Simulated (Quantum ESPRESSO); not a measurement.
# Run report: Pd, geometry relaxation (part 2 of 2)

Pd (2 atoms in the cell); Kohn-Sham DFT of a periodic cell, PBEsol, GBRV 1.5 PBEsol, no spin polarisation (Quantum ESPRESSO 7.5); cutoff 612.26 eV, 11×11×6 k-mesh, fermi-dirac of 0.05 eV. The structure derives from a Materials Project entry.

Geometry of the input (Å; fractional positions):
```
2.8393  0.0000  0.0000
-1.4197  2.4589  0.0000
0.0000  0.0000  4.6289
Pd 0.3333  0.6667  0.2500
Pd 0.6667  0.3333  0.7500
```

The program's output, continued
```
   -33.3190 -33.2894 -33.1714 -33.1519 -33.1193 -33.1062  11.8134  12.2365
    12.8230  13.1314  14.4413  14.6579  15.4634  15.9088  15.9555  16.2005
    16.2283  19.2807  25.4782  27.3243  29.9945  31.6849  33.6502  35.2725

          k = 0.0000 0.4199-0.3067 (  1116 PWs)   bands (ev):

   -33.3111 -33.3111 -33.1356 -33.1356 -33.1318 -33.1318  12.0030  12.0030
    12.9229  12.9229  14.9295  14.9295  15.3186  15.3186  16.0725  16.0725
    17.5611  17.5611  26.4088  26.4088  32.1548  32.1548  33.3489  33.3489

          k = 0.0000 0.5249 0.0000 (  1118 PWs)   bands (ev):

   -33.3293 -33.2858 -33.2171 -33.1781 -33.1126 -33.1098  11.8501  12.1603
    12.2870  13.8767  14.2348  14.4730  14.6788  16.2424  16.4094  16.4265
    18.1387  21.1736  25.2956  25.6062  29.0931  29.2067  29.8046  34.1478

          k = 0.0000 0.5249 0.1022 (  1115 PWs)   bands (ev):

   -33.3382 -33.2976 -33.1980 -33.1736 -33.1144 -33.1108  11.8063  11.9359
    12.7462  13.4361  14.0091  14.5499  15.5906  16.1197  16.3009  16.4445
    17.9755  20.8469  24.2770  25.8578  29.4159  29.6506  31.0300  34.4445

          k = 0.0000 0.5249 0.2045 (  1115 PWs)   bands (ev):

   -33.3476 -33.3221 -33.1613 -33.1611 -33.1269 -33.1132  11.6893  12.0426
    12.7817  12.9662  14.3881  15.0108  15.5952  16.3216  16.3798  16.4146
    17.8048  19.8705  23.8713  24.9997  30.8592  31.1186  32.5348  34.4632

          k = 0.0000 0.5249-0.3067 (  1120 PWs)   bands (ev):

   -33.3422 -33.3422 -33.1440 -33.1440 -33.1298 -33.1298  11.8492  11.8492
    12.7895  12.7895  14.9548  14.9548  15.8796  15.8796  16.3679  16.3679
    18.6556  18.6556  24.2078  24.2078  32.5629  32.5629  32.6114  32.6114

          k = 0.0909 0.1575 0.0000 (  1109 PWs)   bands (ev):

   -33.3178 -33.1581 -33.1366 -33.1110 -33.0795 -33.0534  10.4734  12.1184
    13.4519  14.1236  14.2054  14.3433  14.4192  14.4559  14.7744  15.0173
    16.2271  19.7411  22.9928  32.2295  32.6898  36.1842  36.2877  36.3530

          k = 0.0909 0.1575 0.1022 (  1107 PWs)   bands (ev):

   -33.3028 -33.1529 -33.1373 -33.1166 -33.0828 -33.0644  10.6834  12.1852
    13.4852  13.8330  13.9937  14.2640  14.4942  14.6067  14.9126  15.0701
    16.1789  18.5890  24.6152  32.3235  32.8802  35.2550  35.2952  37.0194

          k = 0.0909 0.1575 0.2045 (  1115 PWs)   bands (ev):

   -33.2623 -33.1594 -33.1385 -33.1168 -33.0917 -33.0892  11.2621  12.2941
    13.4201  13.5731  13.6507  14.2065  14.3281  14.4601  15.3313  15.4356
    16.0130  17.1348  27.4900  32.5089  33.4173  33.8835  34.2062  35.6791

          k = 0.0909 0.1575-0.3067 (  1120 PWs)   bands (ev):

   -33.2082 -33.2082 -33.1185 -33.1185 -33.1025 -33.1025  11.9882  11.9882
    13.2928  13.2928  13.9096  13.9096  14.3033  14.3033  15.6915  15.6915
    16.1527  16.1527  30.6327  30.6327  33.3174  33.3174  34.4447  34.4447

          k = 0.0909 0.2624 0.0000 (  1115 PWs)   bands (ev):

   -33.2914 -33.2084 -33.1821 -33.1383 -33.0935 -33.0664  11.2805  12.4344
    13.2495  13.4511  14.0203  14.1521  14.6967  14.7653  15.0466  15.4006
    16.2812  21.4325  23.1705  29.1866  30.9780  34.3856  35.9170  36.0156

          k = 0.0909 0.2624 0.1022 (  1112 PWs)   bands (ev):

   -33.2858 -33.1984 -33.1864 -33.1391 -33.0973 -33.0732  11.4283  12.5245
    13.2330  13.3887  13.8662  14.2471  14.5324  14.8741  15.2549  15.3380
    16.2318  19.8217  25.1342  29.4177  31.2283  33.5168  34.9689  36.7614

          k = 0.0909 0.2624 0.2045 (  1113 PWs)   bands (ev):

   -33.2683 -33.2106 -33.1663 -33.1350 -33.1074 -33.0931  11.8260  12.7420
    12.9402  13.4678  13.6291  14.1712  14.4501  14.9347  15.4953  15.6386
    16.0919  17.9947  28.0084  30.0783  31.8914  32.2416  33.8712  34.5155

          k = 0.0909 0.2624-0.3067 (  1116 PWs)   bands (ev):

   -33.2406 -33.2406 -33.1352 -33.1352 -33.1146 -33.1146  12.3516  12.3516
    13.1812  13.1812  13.8365  13.8365  14.6789  14.6789  15.7888  15.7888
    16.6107  16.6107  30.8317  30.8317  31.3352  31.3352  32.9533  32.9533

          k = 0.0909 0.3674 0.0000 (  1117 PWs)   bands (ev):

   -33.2665 -33.2577 -33.2324 -33.1640 -33.1077 -33.0853  12.0119  12.3336
    12.8118  13.5580  13.9538  14.1501  14.5031  15.2910  15.7103  16.2976
    16.3223  23.3034  23.5788  25.9862  29.4930  32.4648  33.3015  34.8657

          k = 0.0909 0.3674 0.1022 (  1111 PWs)   bands (ev):

   -33.2888 -33.2457 -33.2173 -33.1619 -33.1125 -33.0873  11.9671  12.4230
    12.9180  13.3715  13.9423  14.2939  14.6480  15.2916  15.8194  15.9657
    16.4677  21.0616  25.9844  26.2809  29.8042  31.1901  33.8655  35.0745

          k = 0.0909 0.3674 0.2045 (  1110 PWs)   bands (ev):

   -33.2971 -33.2657 -33.1761 -33.1521 -33.1241 -33.0985  12.0016  12.5310
    12.8086  13.3585  14.0509  14.4338  14.7757  15.3277  15.7724  16.0852
    16.5394  19.0005  26.9117  28.4215  29.9427  30.8082  33.1156  34.4755

          k = 0.0909 0.3674-0.3067 (  1118 PWs)   bands (ev):

   -33.2872 -33.2872 -33.1485 -33.1485 -33.1212 -33.1212  12.2212  12.2212
    13.0975  13.0975  14.4131  14.4131  14.8702  14.8702  16.1140  16.1140
    17.3615  17.3615  27.9346  27.9346  31.8426  31.8426  32.0811  32.0811

          k = 0.0909 0.4724 0.0000 (  1111 PWs)   bands (ev):

   -33.3116 -33.2707 -33.2247 -33.1825 -33.1185 -33.1071  12.0567  12.2878
    12.4074  13.8493  14.1969  14.2817  14.4160  15.9658  16.2018  16.3437
    17.6241  22.5676  24.9635  25.1432  28.3434  30.3822  30.6309  33.9643

          k = 0.0909 0.4724 0.1022 (  1114 PWs)   bands (ev):

   -33.3215 -33.2827 -33.2057 -33.1763 -33.1251 -33.1036  11.9538  12.1634
    12.8503  13.3745  13.9480  14.5160  15.0543  15.8926  16.1430  16.2762
    17.6131  21.7440  24.1343  26.6109  28.6610  29.4762  32.1846  33.6395

          k = 0.0909 0.4724 0.2045 (  1112 PWs)   bands (ev):

   -33.3313 -33.3064 -33.1798 -33.1543 -33.1375 -33.1053  11.8592  12.2731
    12.7949  13.1477  14.1468  14.8769  15.4482  15.5729  16.0112  16.4325
    17.7583  20.0640  24.4503  26.2839  29.7338  30.6899  32.4161  33.6081

          k = 0.0909 0.4724-0.3067 (  1108 PWs)   bands (ev):

   -33.3260 -33.3260 -33.1600 -33.1600 -33.1213 -33.1213  12.0296  12.0296
    12.9239  12.9239  14.7417  14.7417  15.3605  15.3605  16.3087  16.3087
    18.5966  18.5966  25.2561  25.2561  31.1247  31.1247  32.6969  32.6969

          k = 0.0909 0.5774 0.0000 (  1108 PWs)   bands (ev):

   -33.3285 -33.2850 -33.2082 -33.1892 -33.1225 -33.1193  11.9715  12.2700
    12.2933  13.8238  14.1897  14.5059  14.5286  16.3027  16.3327  16.3497
    19.0551  20.6326  25.7949  26.1970  27.8312  28.8328  29.5793  33.6517

          k = 0.0909 0.5774 0.1022 (  1120 PWs)   bands (ev):

   -33.3365 -33.2968 -33.1993 -33.1768 -33.1311 -33.1121  11.8975  12.0498
    12.8103  13.4186  13.8557  14.6514  15.2726  16.0841  16.3192  16.3757
    18.9823  20.5223  25.1766  25.2375  28.3111  30.1484  30.4009  33.2704

          k = 0.0909 0.5774 0.2045 (  1114 PWs)   bands (ev):

   -33.3455 -33.3213 -33.1834 -33.1469 -33.1458 -33.1092  11.7853  12.1753
    12.7931  13.0655  14.1022  15.1279  15.4619  15.8241  16.2856  16.4464
    18.9860  20.1391  24.2243  24.2705  29.3993  31.8135  32.1860  32.3643

          k = 0.0909 0.5774-0.3067 (  1106 PWs)   bands (ev):

   -33.3407 -33.3407 -33.1645 -33.1645 -33.1206 -33.1206  11.9554  11.9554
    12.8548  12.8548  14.7375  14.7375  15.7522  15.7522  16.2892  16.2892
    19.4890  19.4890  23.8888  23.8888  30.8103  30.8103  33.0072  33.0072

          k = 0.1818 0.3149 0.0000 (  1106 PWs)   bands (ev):

   -33.2623 -33.2408 -33.2358 -33.1581 -33.1178 -33.0825  12.0824  12.7178
    12.9479  12.9771  13.8626  14.1160  14.6120  14.9073  15.7117  16.2596
    16.3347  23.0751  23.5959  27.5366  27.9158  33.1740  34.5819  35.0487

          k = 0.1818 0.3149 0.1022 (  1106 PWs)   bands (ev):

   -33.2785 -33.2401 -33.2116 -33.1617 -33.1213 -33.0844  12.1248  12.6837
    12.9983  13.0526  13.9471  14.1032  14.4537  15.0321  15.8495  15.9069
    16.5318  20.9705  25.9283  27.8585  28.1707  32.3551  33.0102  36.4065

          k = 0.1818 0.3149 0.2045 (  1115 PWs)   bands (ev):

   -33.2846 -33.2549 -33.1720 -33.1625 -33.1283 -33.0952  12.2420  12.5907
    13.1611  13.2659  13.8747  13.9345  14.4035  15.2405  15.7725  16.0770
    16.6717  18.9473  28.3436  28.8545  29.0164  31.1993  31.3685  34.7858

          k = 0.1818 0.3149-0.3067 (  1116 PWs)   bands (ev):

   -33.2742 -33.2742 -33.1570 -33.1570 -33.1177 -33.1177  12.4181  12.4181
    13.4184  13.4184  13.6791  13.6791  14.7687  14.7687  16.1823  16.1823
    17.3607  17.3607  29.6020  29.6020  30.0197  30.0197  31.9629  31.9629

          k = 0.1818 0.4199 0.0000 (  1105 PWs)   bands (ev):

   -33.2837 -33.2611 -33.2289 -33.1872 -33.1398 -33.1040  12.5189  12.5498
    12.5826  13.3959  13.7368  14.3611  14.3653  15.3437  16.2039  16.2369
    17.5992  24.1131  24.9180  25.0083  26.5423  31.7670  32.0959  33.1855

          k = 0.1818 0.4199 0.1022 (  1112 PWs)   bands (ev):

   -33.2945 -33.2736 -33.2054 -33.1871 -33.1437 -33.1003  12.3158  12.6177
    12.8127  13.2211  13.9262  14.3194  14.4484  15.3869  15.9780  16.3089
    17.6993  22.2582  25.0689  26.8132  27.1035  30.3066  31.8150  33.9399

          k = 0.1818 0.4199 0.2045 (  1105 PWs)   bands (ev):

   -33.3072 -33.2900 -33.1934 -33.1722 -33.1409 -33.1006  12.2355  12.5851
    12.8841  13.5105  13.7760  14.3169  14.6100  15.2877  15.8915  16.4615
    17.9865  20.2710  25.7916  27.6492  28.0648  30.0495  30.7337  34.7653

          k = 0.1818 0.4199-0.3067 (  1110 PWs)   bands (ev):

   -33.3048 -33.3048 -33.1816 -33.1816 -33.1157 -33.1157  12.3389  12.3389
    13.2473  13.2473  14.1404  14.1404  14.7786  14.7786  16.3682  16.3682
    18.7661  18.7661  26.8545  26.8545  28.9290  28.9290  32.8541  32.8541

          k = 0.1818 0.5249 0.0000 (  1120 PWs)   bands (ev):

   -33.3103 -33.2697 -33.2106 -33.2007 -33.1520 -33.1252  12.3362  12.3737
    12.6130  13.7444  13.9158  14.1354  14.5785  15.8860  16.2234  16.2990
    19.2442  21.7779  25.7956  26.0844  26.6254  29.5347  30.1289  32.6059

          k = 0.1818 0.5249 0.1022 (  1117 PWs)   bands (ev):

   -33.3166 -33.2822 -33.2188 -33.1758 -33.1589 -33.1159  12.1634  12.4622
    12.9396  13.3289  13.7444  14.5479  14.7062  15.8664  15.9755  16.3709
    19.3572  21.7134  24.8115  26.1471  26.7209  29.8316  31.3300  31.6497

          k = 0.1818 0.5249 0.2045 (  1107 PWs)   bands (ev):

   -33.3255 -33.3054 -33.2134 -33.1787 -33.1376 -33.1071  12.1061  12.6201
    12.8125  13.4239  13.6214  14.7258  14.9980  15.3798  16.0141  16.4411
    19.7091  21.2344  24.1087  25.5473  27.0905  29.7783  31.8603  33.4883

          k = 0.1818 0.5249-0.3067 (  1102 PWs)   bands (ev):

   -33.3227 -33.3227 -33.1974 -33.1974 -33.1137 -33.1137  12.2835  12.2835
    13.1000  13.1000  14.2647  14.2647  15.1535  15.1535  16.2858  16.2858
    20.3761  20.3761  24.5249  24.5249  28.3680  28.3680  33.6590  33.6590

          k = 0.2727 0.4724 0.0000 (  1116 PWs)   bands (ev):

   -33.2917 -33.2666 -33.2162 -33.1976 -33.1747 -33.1277  12.3841  12.7185
    12.8896  13.3982  13.6921  14.1199  14.6276  15.5652  16.1591  16.2972
    19.2380  23.4145  23.9428  26.1185  26.7556  31.1729  31.2238  31.3130

          k = 0.2727 0.4724 0.1022 (  1110 PWs)   bands (ev):

   -33.2926 -33.2833 -33.2250 -33.1897 -33.1656 -33.1181  12.4037  12.7325
    13.0212  13.1250  13.9789  14.0290  14.6206  15.6212  15.8901  16.3710
    19.4002  23.2031  24.2626  24.8492  28.1176  29.2035  30.2801  33.3455

          k = 0.2727 0.4724 0.2045 (  1098 PWs)   bands (ev):

   -33.3031 -33.2998 -33.2291 -33.2004 -33.1342 -33.1070  12.4486  12.6335
    13.1057  13.3559  13.7215  14.2022  14.6314  15.2442  15.9519  16.4445
    19.8539  21.9583  25.0093  25.1083  27.4708  27.5033  31.8349  34.9830

          k = 0.2727 0.4724-0.3067 (  1100 PWs)   bands (ev):

   -33.3080 -33.3080 -33.2172 -33.2172 -33.1115 -33.1115  12.5128  12.5128
    13.3208  13.3208  13.9463  13.9463  14.7848  14.7848  16.3051  16.3051
    20.6836  20.6836  26.0373  26.0373  26.2593  26.2593  34.0620  34.0620

          k = 0.2727 0.5774 0.0000 (  1114 PWs)   bands (ev):

   -33.2947 -33.2513 -33.2414 -33.1907 -33.1762 -33.1462  12.3272  12.8070
    12.8868  13.5043  13.7597  13.9436  14.7600  15.8612  16.0948  16.1295
    20.9999  21.5039  23.3841  27.5499  28.1664  29.3591  29.7516  30.9550

          k = 0.2727 0.5774 0.1022 (  1109 PWs)   bands (ev):

   -33.2951 -33.2660 -33.2530 -33.1982 -33.1557 -33.1321  12.3907  12.8474
    12.9053  13.3223  13.7910  14.0424  14.7586  15.8370  15.9118  16.1599
    21.2609  21.6094  23.6733  26.5878  26.6178  28.8353  31.2387  31.4366

          k = 0.2727 0.5774 0.2045 (  1098 PWs)   bands (ev):

   -33.3023 -33.2906 -33.2525 -33.2147 -33.1260 -33.1134  12.4974  12.8289
    13.0751  13.1633  13.8110  14.1007  14.7764  15.2486  16.0511  16.2424
    21.8344  21.9137  24.3507  25.2106  25.2614  27.2706  33.4262  33.6395

          k = 0.2727 0.5774-0.3067 (  1098 PWs)   bands (ev):

   -33.3045 -33.3045 -33.2352 -33.2352 -33.1099 -33.1099  12.6341  12.6341
    13.2239  13.2239  13.9337  13.9337  14.8694  14.8694  16.2014  16.2014
    22.1866  22.1866  24.3795  24.3795  25.8862  25.8862  34.9793  34.9793

     the Fermi energy is    16.3528 ev

!    total energy              =    -397.26351838 Ry
     estimated scf accuracy    <          4.1E-11 Ry
     smearing contrib. (-TS)   =      -0.00382001 Ry
     internal energy E=F+TS    =    -397.25969837 Ry

     The total energy is F=E-TS. E is the sum of the following terms:
     one-electron contribution =    -101.29401552 Ry
     hartree contribution      =      75.69392944 Ry
     xc contribution           =     -62.13942847 Ry
     ewald contribution        =    -309.52018381 Ry

     convergence has been achieved in   8 iterations

     negative rho (up, down):  1.585E-01 0.000E+00

     Forces acting on atoms (cartesian axes, Ry/au):

     atom    1 type  1   force =     0.00000000   -0.00000000    0.00000000
     atom    2 type  1   force =     0.00000000    0.00000000    0.00000000

     Total force =     0.000000     Total SCF correction =     0.000000

     Computing stress (Cartesian axis) and pressure

     negative rho (up, down):  1.585E-01 0.000E+00
          total   stress  (Ry/bohr**3)                   (kbar)     P=     -151.50
  -0.00107189  -0.00000000   0.00000000         -157.68       -0.00        0.00
  -0.00000000  -0.00107189   0.00000000           -0.00     -157.68        0.00
   0.00000000   0.00000000  -0.00094585            0.00        0.00     -139.14

     BFGS Geometry Optimization
     Energy error            =      5.1E-50 Ry
     Gradient error          =      1.6E-25 Ry/Bohr

     bfgs converged in   1 scf cycles and   0 bfgs steps
     (criteria: energy <  1.0E-05 Ry, force <  4.0E-04 Ry/Bohr)

     End of BFGS Geometry Optimization

     Final energy             =    -397.2635183801 Ry
Begin final coordinates

ATOMIC_POSITIONS (bohr)
Pd              -0.0000000003        3.0978143524        2.1868350075
Pd               2.6827859254        1.5489071760        6.5605050226
End final coordinates

=------------------------------------------------------------------------------=
   JOB DONE.
=------------------------------------------------------------------------------=
```

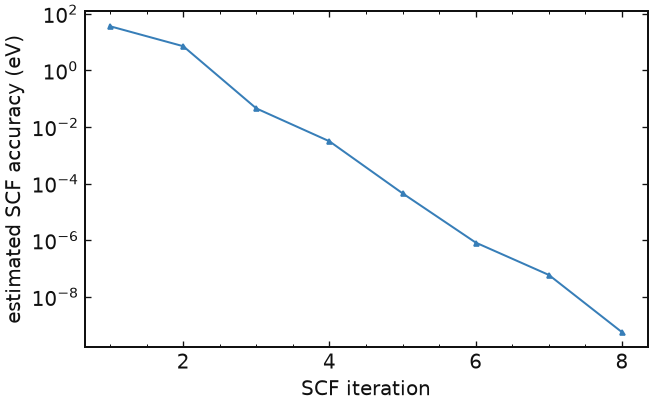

*Convergence of the self-consistent field: estimated SCF accuracy against the iteration.*

The field takes 8 iterations in all.

Key numbers

```json
{"quantity": "outcome", "value": "converged"}
{"quantity": "space group (tolerance 0.01 Å)", "value": "P6₃/mmc (194)"}
{"quantity": "electrons treated", "value": "32"}
{"quantity": "free energy", "value": "−5405.0455 eV"}
{"quantity": "Fermi energy", "value": "16.353 eV"}
{"quantity": "gap on the k-point mesh", "value": "none (metallic)"}
{"quantity": "pressure", "value": "−15.15 GPa"}
{"quantity": "final volume", "value": "32.32 Å³"}
{"quantity": "largest force (length of the vector)", "value": "under 0.001 eV/Å"}
{"quantity": "hardware", "value": "2 threads of Intel Xeon (Sapphire Rapids), 192 GiB of memory available, shared host"}
{"quantity": "wall time", "value": "16 s (CPU time 31 s)"}
{"quantity": "peak memory", "value": "0.22 GiB"}
```

Notes

Notes on the run: negative rho. The cell is under a tension of 15.1 GPa at this level, so it is not at its volume of zero pressure.
